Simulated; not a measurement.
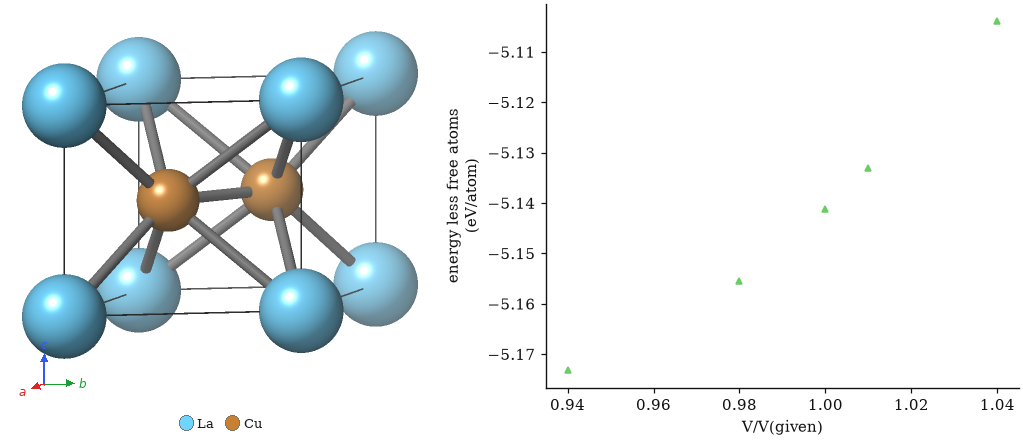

The figure shows the energy less free atoms against V/V(given) for LaCu₂, space group P6/mmm (No. 191). The conventional cell is drawn beside the plot.

Starting cell:
```yaml
crystal:
  lattice:
    - [4.34600, 0.00000, 0.00000]
    - [-2.17300, 3.76375, 0.00000]
    - [0.00000, 0.00000, 3.80700]
  atoms:
    - { symbol: La, position: [0.00000, 0.00000, 0.00000] }
    - { symbol: Cu, position: [0.33333, 0.66667, 0.50000] }
    - { symbol: Cu, position: [0.66667, 0.33333, 0.50000] }
```

Method: periodic Kohn-Sham DFT of a crystal at fixed atoms, scaled to the stated factor times the given cell; pressure positive in compression, energy less spherical unpolarised free atoms. Level: LDA.

method all-electron LAPW; relativity scalar; k mesh 11×11×11; occupations Fermi–Dirac; smearing width 0.05 eV; basis error target 1 (meV/atom); nucleus Gaussian.

V(given) is 20.76 Å³/atom.

From this curve and the settings, what does the calculation give for the pressure at the same points?

The pressure falls from −1.840 GPa at V/V(given) 0.94 to −8.247 GPa at 1.04.

```json
{"V/V(given)": "0.94", "pressure (GPa)": "-1.840"}
{"V/V(given)": "0.98", "pressure (GPa)": "-4.847"}
{"V/V(given)": "1.00", "pressure (GPa)": "-6.113"}
{"V/V(given)": "1.01", "pressure (GPa)": "-6.693"}
{"V/V(given)": "1.04", "pressure (GPa)": "-8.247"}
```

Limits of the calculation: no spin-orbit coupling on heavy atoms; the volumes run don't bracket the minimum of the energy, so any equilibrium value is extrapolated; the atomic fractions, and in a volume scan the shape, are frozen while scaling, which makes layered, chain and framework solids too stiff.

Timing: 5 timed runs behind this (inputs of 3 atoms) took 45 to 65 s of wall time each (median 48 s), on one thread of Intel Xeon 6975P-C (Granite Rapids). Launch command: `dft run input.yaml --threads 1 --pin off --max-ram 4096MiB --backend cpu --events-out ev --progress --plain --runs-dir out`. The hosts were shared, and the program was a development build.
